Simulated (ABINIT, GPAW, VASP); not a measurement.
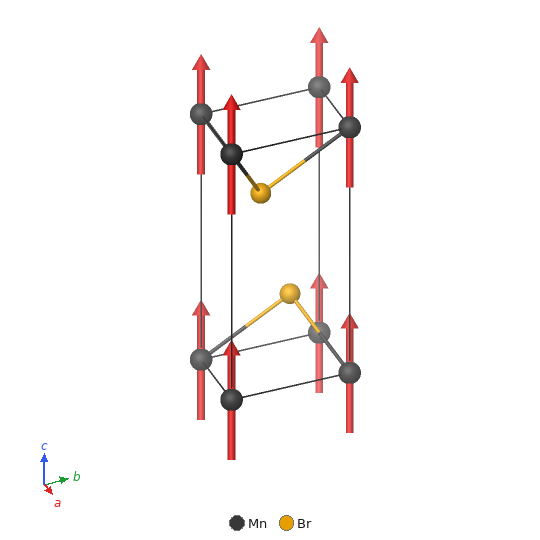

MnBr₂, cadmium iodide (CdI₂, 1T) type, space group P-3m1 (No. 164), a = 3.820 Å, b = 3.820 Å, c = 6.190 Å, α = 90.00°, β = 90.00°, γ = 120.00°. The run's cell of 3 atoms, with the site moments from VASP (PBE potentials, release 64 Br, Mn_pv) as arrows (above 0.25 μB; red up, blue down). The cell is a structure as deposited in the Crystallography Open Database.

One fixed geometry in three programs or potential sets. Alike in all runs: functional PBE; k mesh 8 × 8 × 5 on the run's cell of 3 atoms; occupations fermi-dirac, width 0.05 eV; collinear spin, ferromagnetic start; no spin-orbit coupling.

| program | gap (eV) | pressure (GPa) | net moment (μB per cell of 3) |
| --- | --- | --- | --- |
| VASP (PBE potentials, release 64 Br, Mn_pv) | 1.43 | 1.2 | 5.00 |
| GPAW (PAW data 1.2.1) | 1.42 | 1.3 | 5.00 |
| ABINIT (JTH PAW PBE v2.0) | ? | ? | ? |

Question: What does ABINIT (JTH PAW PBE v2.0) give?

Answer: A gap of 1.43 eV, a pressure of 1.3 GPa and a moment of 5.00 μB. The other rows span 1.42 to 1.43 eV, 1.2 to 1.3 GPa and 5.00 to 5.00 μB.

Gaps are the least found on the k-mesh; a mesh with odd divisions misses some points on the zone boundary, so where the band edges lie there the true gap is smaller. Plane-wave pressures hold the error of each finite cutoff. Each run keeps the magnetic state that it reached from a ferromagnetic start.

Caveat: a cell with one magnetic atom can't hold antiferromagnetic order, which such compounds often take; GGAs such as PBE, without a dispersion term, bind van der Waals layers too weakly, while LDA tends to overbind them.

Wall times with 3 atoms in the input: PBE single point in GPAW, 97 s on one thread of Arm Neoverse V2. The times give a sense of scale. The hosts were shared with other jobs.
